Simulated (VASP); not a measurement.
# Run report: InTe, geometry relaxation

- system: InTe (2 atoms in the cell)
- method: Kohn-Sham DFT of a periodic cell, PBE, VASP PAW PBE potentials, recommended, no spin polarisation (VASP 6.6.1)

The structure derives from an entry of the Crystallography Open Database.

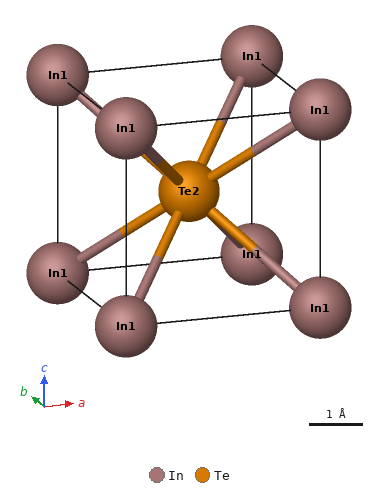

**Figure 1.** The input geometry (ball-and-stick view of the cell of the calculation, seen at an oblique angle; atoms are numbered from 1 in the order of the input). Near neighbours in the crystal (not all of them lie inside the picture): In has 8 Te at 3.37 Å; Te has 8 In at 3.37 Å.

**Results in brief**

| quantity | value |
| --- | --- |
| outcome | converged |
| space group (tolerance 0.01 Å) | Pm-3m (221) |
| electrons treated | 19 |
| free energy | −5.8547 eV |
| Fermi energy | 6.734 eV |
| gap on the k-point mesh | none (metallic) |
| pressure | −0.03 GPa |
| final volume | 58.66 Å³ |
| largest force (length of the vector) at the end | under 0.001 eV/Å |
| final cell | a = 3.886 Å, b = 3.886 Å, c = 3.886 Å, α = 90.00°, β = 90.00°, γ = 90.00° |
| hardware | 1 thread of Intel Xeon (Sapphire Rapids), 64 GiB of memory available, shared host |
| wall time | 15 s |
| peak memory | 0.18 GiB |

**INCAR**
```
  PREC = Accurate
  ENCUT = 520
  EDIFF = 1E-7
  ISMEAR = 0
  SIGMA = 0.1
  LREAL = F
  LASPH = T
  NELM = 120
  ALGO = Normal
  ISIF = 3
  LWAVE = F
  LCHARG = F
  GGA = PE
  IBRION = 2
  NSW = 60
  EDIFFG = -0.005
  POTIM = 0.3
```

**KPOINTS**
```
Automatic mesh
0
Gamma
  7 7 7
```

**POSCAR**
```
InTe                                    
1.0
    3.8872720064     -0.0000000000     -0.0000000000
    0.0000000000      3.8872720064     -0.0000000000
    0.0000000000      0.0000000000      3.8872720064
  In              Te            
     1     1
Direct
     0.0000000000000000    0.0000000000000000    0.0000000000000000
     0.5000000000000000    0.5000000000000000    0.5000000000000000
```

Command:
```bash
cat potpaw_PBE.64/In_d/POTCAR potpaw_PBE.64/Te/POTCAR > POTCAR
mpirun -np 1 vasp_std > vasp.out
```

**OSZICAR**
```
N       E                     dE             d eps       ncg     rms          rms(c)
DAV:   1     0.120220622654E+03    0.12022E+03   -0.85210E+03   520   0.150E+03
DAV:   2     0.302838499292E+01   -0.11719E+03   -0.11477E+03   550   0.339E+02
DAV:   3    -0.568355186460E+01   -0.87119E+01   -0.84038E+01   645   0.918E+01
DAV:   4    -0.594482272985E+01   -0.26127E+00   -0.26087E+00   638   0.165E+01
DAV:   5    -0.595534127655E+01   -0.10519E-01   -0.10518E-01   705   0.328E+00    0.460E+00
DAV:   6    -0.585842484674E+01    0.96916E-01   -0.18707E-01   740   0.648E+00    0.277E+00
DAV:   7    -0.585494547691E+01    0.34794E-02   -0.33375E-02   618   0.152E+00    0.105E+00
DAV:   8    -0.585460672163E+01    0.33876E-03   -0.38960E-03   565   0.905E-01    0.987E-02
DAV:   9    -0.585462554463E+01   -0.18823E-04   -0.29877E-04   717   0.263E-01    0.584E-02
DAV:  10    -0.585463189846E+01   -0.63538E-05   -0.18524E-05   535   0.360E-02    0.349E-02
DAV:  11    -0.585462935711E+01    0.25414E-05   -0.82412E-06   677   0.422E-02    0.909E-03
DAV:  12    -0.585462921419E+01    0.14292E-06   -0.83057E-07   560   0.863E-03    0.661E-03
DAV:  13    -0.585462917824E+01    0.35950E-07   -0.27654E-08   310   0.139E-03
   1 F= -.58546292E+01 E0= -.58486115E+01  d E =-.585463E+01
       N       E                     dE             d eps       ncg     rms          rms(c)
DAV:   1    -0.585495184884E+01   -0.32263E-03   -0.80484E-03   625   0.168E+00    0.104E-01
DAV:   2    -0.585469420133E+01    0.25765E-03   -0.55435E-04   625   0.483E-01    0.387E-02
DAV:   3    -0.585465311861E+01    0.41083E-04   -0.14799E-04   650   0.224E-01    0.148E-02
DAV:   4    -0.585465363364E+01   -0.51503E-06   -0.30875E-06   530   0.175E-02    0.113E-02
DAV:   5    -0.585465420630E+01   -0.57266E-06   -0.32784E-07   555   0.698E-03    0.621E-03
DAV:   6    -0.585465506620E+01   -0.85989E-06   -0.30643E-07   545   0.547E-03    0.797E-04
DAV:   7    -0.585465501248E+01    0.53715E-07   -0.94370E-09   265   0.147E-03
   2 F= -.58546550E+01 E0= -.58486575E+01  d E =-.258342E-04
```

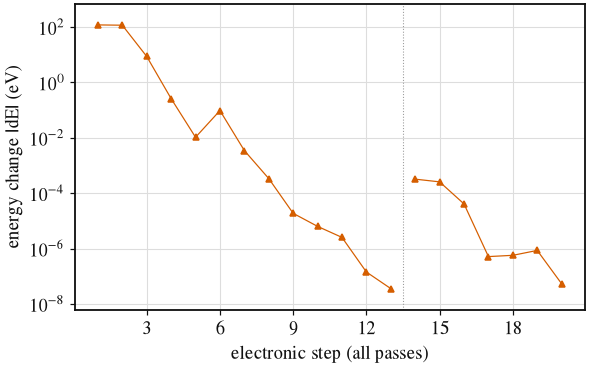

**Figure 2.** Convergence of the self-consistent field: energy change |dE| against the electronic step. Each stretch between dotted lines is the SCF of one geometry step of a relaxation. The 2 ionic steps take 7 to 13 electronic steps each. The density is held fixed in the first few steps, and dE rises again when its update begins.

**Parts of OUTCAR**
```
PREC = Accurate
   ENCUT = 520
   EDIFF = 1E-7
   ISMEAR = 0
   LREAL = F
   LASPH = T
   NELM = 120
   ISIF = 3
   GGA = PE
   IBRION = 2
   NSW = 60
   EDIFFG = -0.005
   POTIM = 0.3

 ion  position               nearest neighbor table
   1  0.000  0.000  0.000-   2 3.37   2 3.37   2 3.37   2 3.37   2 3.37   2 3.37   2 3.37   2 3.37

   2  0.500  0.500  0.500-   1 3.37   1 3.37   1 3.37   1 3.37   1 3.37   1 3.37   1 3.37   1 3.37

  LATTYP: Found a simple cubic cell.
 ALAT       =     3.8872720064

  Lattice vectors:

 A1 = (   3.8872720064,   0.0000000000,   0.0000000000)
 A2 = (   0.0000000000,   3.8872720064,   0.0000000000)
 A3 = (   0.0000000000,   0.0000000000,   3.8872720064)

Analysis of symmetry for initial positions (statically):
=====================================================================
 Subroutine PRICEL returns:
 Original cell was already a primitive cell.

 Routine SETGRP: Setting up the symmetry group for a
 simple cubic supercell.

 Subroutine GETGRP returns: Found 48 space group operations
 (whereof 48 operations were pure point group operations)
 out of a pool of 48 trial point group operations.

The static configuration has the point symmetry O_h .

Analysis of symmetry for dynamics (positions and initial velocities):
=====================================================================
 Subroutine PRICEL returns:
 Original cell was already a primitive cell.

 Routine SETGRP: Setting up the symmetry group for a
 simple cubic supercell.

 Subroutine GETGRP returns: Found 48 space group operations
 (whereof 48 operations were pure point group operations)
 out of a pool of 48 trial point group operations.

The dynamic configuration has the point symmetry O_h .

 Subroutine INISYM returns: Found 48 space group operations
 (whereof 48 operations are pure point group operations),
 and found     1 'primitive' translations

----------------------------------------------------------------------------------------

                                     Primitive cell

  volume of cell :      58.7401

  direct lattice vectors                    reciprocal lattice vectors
     3.887272006  0.000000000  0.000000000     0.257249814  0.000000000  0.000000000
     0.000000000  3.887272006  0.000000000     0.000000000  0.257249814  0.000000000
     0.000000000  0.000000000  3.887272006     0.000000000  0.000000000  0.257249814

  length of vectors
     3.887272006  3.887272006  3.887272006     0.257249814  0.257249814  0.257249814

  position of ions in fractional coordinates (direct lattice)
     0.000000000  0.000000000  0.000000000
     0.500000000  0.500000000  0.500000000

  ion indices of the primitive-cell ions
   primitive index   ion index
                 1           1
                 2           2

----------------------------------------------------------------------------------------

 KPOINTS: Automatic mesh

Automatic generation of k-mesh.
 Grid dimensions read from file:
 generate k-points for:    7    7    7

 Generating k-lattice:

  Cartesian coordinates                     Fractional coordinates (reciprocal lattice)
     0.036749973  0.000000000  0.000000000     0.142857143  0.000000000  0.000000000
     0.000000000  0.036749973  0.000000000     0.000000000  0.142857143  0.000000000
     0.000000000  0.000000000  0.036749973     0.000000000  0.000000000  0.142857143

  Length of vectors
     0.036749973  0.036749973  0.036749973

  Shift w.r.t. Gamma in fractional coordinates (k-lattice)
     0.000000000  0.000000000  0.000000000

 Subroutine IBZKPT returns following result:
 ===========================================

 Found     20 irreducible k-points:

 Following reciprocal coordinates:
            Coordinates               Weight
  0.000000  0.000000  0.000000      1.000000
  0.142857  0.000000  0.000000      6.000000
  0.285714  0.000000  0.000000      6.000000
  0.428571  0.000000  0.000000      6.000000
  0.142857  0.142857  0.000000     12.000000
  0.285714  0.142857  0.000000     24.000000
  0.428571  0.142857  0.000000     24.000000
  0.285714  0.285714  0.000000     12.000000
  0.428571  0.285714  0.000000     24.000000
  0.428571  0.428571  0.000000     12.000000
  0.142857  0.142857  0.142857      8.000000
  0.285714  0.142857  0.142857     24.000000
  0.428571  0.142857  0.142857     24.000000
  0.285714  0.285714  0.142857     24.000000
  0.428571  0.285714  0.142857     48.000000
  0.428571  0.428571  0.142857     24.000000
  0.285714  0.285714  0.285714      8.000000
  0.428571  0.285714  0.285714     24.000000
  0.428571  0.428571  0.285714     24.000000
  0.428571  0.428571  0.428571      8.000000
   k-points           NKPTS =     20   k-points in BZ     NKDIM =     20   number of bands    NBANDS=     13
   number of dos      NEDOS =    301   number of ions     NIONS =      2
   total plane-waves  NPLWV =  27000
   dimension x,y,z NGX =    30 NGY =   30 NGZ =   30
   dimension x,y,z NGXF=    60 NGYF=   60 NGZF=   60
   ions per type =               1   1
   NGX,Y,Z   is equivalent  to a cutoff of  12.83, 12.83, 12.83 a.u.
   NGXF,Y,Z  is equivalent  to a cutoff of  25.66, 25.66, 25.66 a.u.
 SYSTEM =  unknown system
   PREC   = accura    normal or accurate (medium, high low for compatibility)
   ISTART =      0    job   : 0-new  1-cont  2-samecut
   ICHARG =      2    charge: 1-file 2-atom 10-const
   ISPIN  =      1    spin polarized calculation?
   LNONCOLLINEAR =      F non collinear calculations
   LSORBIT =      F    spin-orbit coupling
   LASPH  =      T    aspherical Exc in radial PAW
   ENCUT  =  520.0 eV  38.22 Ry    6.18 a.u.   7.23  7.23  7.23*2*pi/ulx,y,z
   NELM   =    120;   NELMIN=  2; NELMDL= -5     # of ELM steps
   EDIFF  = 0.1E-06   stopping-criterion for ELM
   LREAL  =      F    real-space projection
   EDIFFG = -.5E-02   stopping-criterion for IOM
   NSW    =     60    number of steps for IOM
   IBRION =      2    ionic relax: 0-MD 1-quasi-New 2-CG
   NFREE  =      1    steps in history (QN), initial steepest desc. (CG)
   ISIF   =      3    stress and relaxation
   ISYM   =      2    0-nonsym 1-usesym 2-fastsym
   POTIM  = 0.3000    time-step for ionic-motion
   TEBEG  =    0.0;   TEEND  =   0.0 temperature during run
   PSTRESS=    0.0 pullay stress
   NELECT =      19.0000    total number of electrons
   NUPDOWN=      -1.0000    fix difference up-down
   EMIN   =  10.00;   EMAX   =-10.00  energy-range for DOS
   EFERMI =   0.00;   METHOD = LEGACY
   ISMEAR =     0;   SIGMA  =   0.10  broadening in eV -4-tet -1-fermi 0-gaus
   EFERMI_NEDOS =   21; number of points for ismear=-14 and -15
   IALGO  =     38    algorithm
   IMIX   =      4    mixing-type and parameters
     AMIX     =   0.40;   BMIX     =  1.00
     AMIX_MAG =   1.60;   BMIX_MAG =  1.00
  volume/ion in A,a.u.               =      29.37       198.20
  Fermi-wavevector in a.u.,A,eV,Ry     =   1.123779  2.123635 17.182530  1.262880
  Thomas-Fermi vector in A             =   2.260448
   LORBIT       =      0    0 simple, 1 ext, 2 COOP (PROOUT), +10 PAW based schemes
   GGA     = PE    functional components
   LHFCALC =     F    Hartree Fock is set to
   AEXX    =    0.0000 exact exchange contribution
   IVDW    =     0    specifies the selected vdW correction
   LEPSILON=     F    determine dielectric tensor
   LRPA    =     F    only Hartree local field effects (RPA)
 conjugate gradient relaxation of ions
 non-spin polarized calculation
 Gauss-broadening in eV      SIGMA  =   0.10
  energy-cutoff  :      520.00
  volume of cell :       58.74
 maximum number of plane-waves:      1592
 NGX is ok and might be reduce to    30
   NGX = 15   NGY = 15   NGZ = 15

--------------------------------------- Ionic step        1  -------------------------------------------

 number of electron      18.9999989 magnetization

 Free energy of the ion-electron system (eV)
  ---------------------------------------------------
  ext. energy  EPLUGINS =         0.00000000
  ---------------------------------------------------
  free energy    TOTEN  =        -5.85462918 eV

  energy without entropy =       -5.84259392  energy(sigma->0) =       -5.84861155

------------------------ aborting loop because EDIFF is reached ----------------------------------------

  FORCE on cell =-STRESS in cart. coord.  units (eV):
  Direction    XX          YY          ZZ          XY          YZ          ZX
  --------------------------------------------------------------------------------------
  -------------------------------------------------------------------------------------
  Total       -0.0309952     -0.0309952     -0.0309952      0.0000000      0.0000000     -0.0000000
  in kB       -0.8454152     -0.8454152     -0.8454152      0.0000000      0.0000000     -0.0000000
  external PRESSURE =      -0.8454152 kB  Pullay stress =       0.0000000 kB

 VOLUME and BASIS-vectors are now :
 -----------------------------------------------------------------------------
  energy-cutoff  :      520.00
  volume of cell :       58.74
      direct lattice vectors                 reciprocal lattice vectors
     3.887272006  0.000000000  0.000000000     0.257249814  0.000000000  0.000000000
     0.000000000  3.887272006  0.000000000     0.000000000  0.257249814  0.000000000
     0.000000000  0.000000000  3.887272006     0.000000000  0.000000000  0.257249814

 POSITION                                       TOTAL-FORCE (eV/Angst)
 -----------------------------------------------------------------------------------
      0.00000      0.00000      0.00000         0.000000      0.000000      0.000000
      1.94364      1.94364      1.94364         0.000000      0.000000      0.000000
 -----------------------------------------------------------------------------------
    total drift:                                0.000000     -0.000000     -0.000000

  FREE ENERGIE OF THE ION-ELECTRON SYSTEM (eV)
  ---------------------------------------------------
  free  energy   TOTEN  =        -5.8546291782 eV

  energy  without entropy=       -5.8425939205  energy(sigma->0) =       -5.84861155

--------------------------------------- Ionic step        2  -------------------------------------------

 number of electron      18.9999988 magnetization

 Free energy of the ion-electron system (eV)
  ---------------------------------------------------
  ext. energy  EPLUGINS =         0.00000000
  ---------------------------------------------------
  free energy    TOTEN  =        -5.85465501 eV

  energy without entropy =       -5.84265996  energy(sigma->0) =       -5.84865749

 E-fermi :   6.7336     XC(G=0):  -9.7919     alpha+bet :-11.8727

 val. band max:        6.7332084565   @ k =   0.2857   0.2857   0.0000
 cond. band min:       6.7391401606   @ k =   0.2857   0.2857   0.1429
 fundamental gap:      0.0059317041
 Fermi energy:         6.7335612189

 k-point     1 :       0.0000    0.0000    0.0000
  band No.  band energies     occupation
      1      -7.7937      2.00000
      2      -7.7937      2.00000
      3      -7.7027      2.00000
      4      -7.7027      2.00000
      5      -7.7027      2.00000
      6      -5.3458      2.00000
      7       3.4049      2.00000
      8       5.3928      2.00000
      9       5.3928      2.00000
     10       5.3928      2.00000
     11      10.8530      0.00000
     12      10.8530      0.00000
     13      13.7997      0.00000

 k-point     2 :       0.1429    0.0000    0.0000
  band No.  band energies     occupation
      1      -7.7927      2.00000
      2      -7.7789      2.00000
      3      -7.7093      2.00000
      4      -7.7093      2.00000
      5      -7.7023      2.00000
      6      -5.2046      2.00000
      7       2.5559      2.00000
      8       5.5677      2.00000
      9       5.5677      2.00000
     10       5.7554      2.00000
     11      11.0105      0.00000
     12      11.5903      0.00000
     13      13.1122      0.00000

 k-point     3 :       0.2857    0.0000    0.0000
  band No.  band energies     occupation
      1      -7.7904      2.00000
      2      -7.7455      2.00000
      3      -7.7239      2.00000
      4      -7.7239      2.00000
      5      -7.7013      2.00000
      6      -4.8318      2.00000
      7       1.1260      2.00000
      8       6.0352      2.00000
      9       6.0352      2.00000
     10       6.4578      1.99990
     11      10.5414      0.00000
     12      11.4687      0.00000
     13      11.7271      0.00000

 k-point     4 :       0.4286    0.0000    0.0000
  band No.  band energies     occupation
      1      -7.7885      2.00000
      2      -7.7356      2.00000
      3      -7.7356      2.00000
      4      -7.7190      2.00000
      5      -7.7005      2.00000
      6      -4.4435      2.00000
      7       0.1090      2.00000
      8       6.5425      1.99310
      9       6.5425      1.99310
     10       7.4737      0.00000
     11       8.8564      0.00000
     12      10.6436      0.00000
     13      10.6436      0.00000

 k-point     5 :       0.1429    0.1429    0.0000
  band No.  band energies     occupation
      1      -7.7849      2.00000
      2      -7.7705      2.00000
      3      -7.7185      2.00000
      4      -7.7097      2.00000
      5      -7.7075      2.00000
      6      -5.0622      2.00000
      7       2.2777      2.00000
      8       4.5214      2.00000
      9       5.7323      2.00000
     10       6.7973      0.36747
     11      10.9597      0.00000
     12      12.0302      0.00000
     13      12.0578      0.00000

 [... the levels of 14 k-points are left out ...]

 k-point    20 :       0.4286    0.4286    0.4286
  band No.  band energies     occupation
      1      -7.7802      2.00000
      2      -7.7741      2.00000
      3      -7.7741      2.00000
      4      -7.6670      2.00000
      5      -7.6670      2.00000
      6      -3.1805      2.00000
      7       3.2838      2.00000
      8       3.9847      2.00000
      9       3.9847      2.00000
     10       4.4093      2.00000
     11       6.9530      0.00192
     12       6.9530      0.00192
     13       7.8570      0.00000

------------------------ aborting loop because EDIFF is reached ----------------------------------------

  FORCE on cell =-STRESS in cart. coord.  units (eV):
  Direction    XX          YY          ZZ          XY          YZ          ZX
  --------------------------------------------------------------------------------------
  -------------------------------------------------------------------------------------
  Total       -0.0098877     -0.0098877     -0.0098877     -0.0000000     -0.0000000      0.0000000
  in kB       -0.2700565     -0.2700565     -0.2700565     -0.0000000     -0.0000000      0.0000000
  external PRESSURE =      -0.2700565 kB  Pullay stress =       0.0000000 kB

 VOLUME and BASIS-vectors are now :
 -----------------------------------------------------------------------------
  energy-cutoff  :      520.00
  volume of cell :       58.66
      direct lattice vectors                 reciprocal lattice vectors
     3.885528227 -0.000000000 -0.000000000     0.257365265 -0.000000000  0.000000000
     0.000000000  3.885528227  0.000000000     0.000000000  0.257365265 -0.000000000
    -0.000000000  0.000000000  3.885528227     0.000000000 -0.000000000  0.257365265

 POSITION                                       TOTAL-FORCE (eV/Angst)
 -----------------------------------------------------------------------------------
      0.00000      0.00000      0.00000         0.000000      0.000000      0.000000
      1.94276      1.94276      1.94276        -0.000000     -0.000000      0.000000
 -----------------------------------------------------------------------------------
    total drift:                                0.000000     -0.000000     -0.000000

  FREE ENERGIE OF THE ION-ELECTRON SYSTEM (eV)
  ---------------------------------------------------
  free  energy   TOTEN  =        -5.8546550125 eV

  energy  without entropy=       -5.8426599640  energy(sigma->0) =       -5.84865749

 reached required accuracy - stopping structural energy minimisation
```

**CONTCAR**
```
InTe
   1.00000000000000
     3.8855282266994577   -0.0000000000000000   -0.0000000000000000
     0.0000000000000000    3.8855282266994577    0.0000000000000000
    -0.0000000000000000    0.0000000000000000    3.8855282266994577
  In              Te
     1     1
Direct
     0.0000000000000000    0.0000000000000000    0.0000000000000000
     0.5000000000000000    0.5000000000000000    0.5000000000000000

  0.00000000E+00  0.00000000E+00  0.00000000E+00
  0.00000000E+00  0.00000000E+00  0.00000000E+00
```

**Trajectory as extended XYZ (Å, eV, eV/Å), 2 frames, from step=0 to step=1**
```
2
Lattice="3.8873 0.0000 0.0000 0.0000 3.8873 0.0000 0.0000 0.0000 3.8873" Properties=species:S:1:pos:R:3:forces:R:3 step=0 energy=-5.85463
In    0.0000    0.0000    0.0000    0.0000   0.0000   0.0000
Te    1.9436    1.9436    1.9436    0.0000   0.0000   0.0000
2
Lattice="3.8855 -0.0000 -0.0000 0.0000 3.8855 0.0000 -0.0000 0.0000 3.8855" Properties=species:S:1:pos:R:3:forces:R:3 step=1 energy=-5.85466
In    0.0000    0.0000    0.0000    0.0000   0.0000   0.0000
Te    1.9428    1.9428    1.9428    0.0000   0.0000   0.0000
```
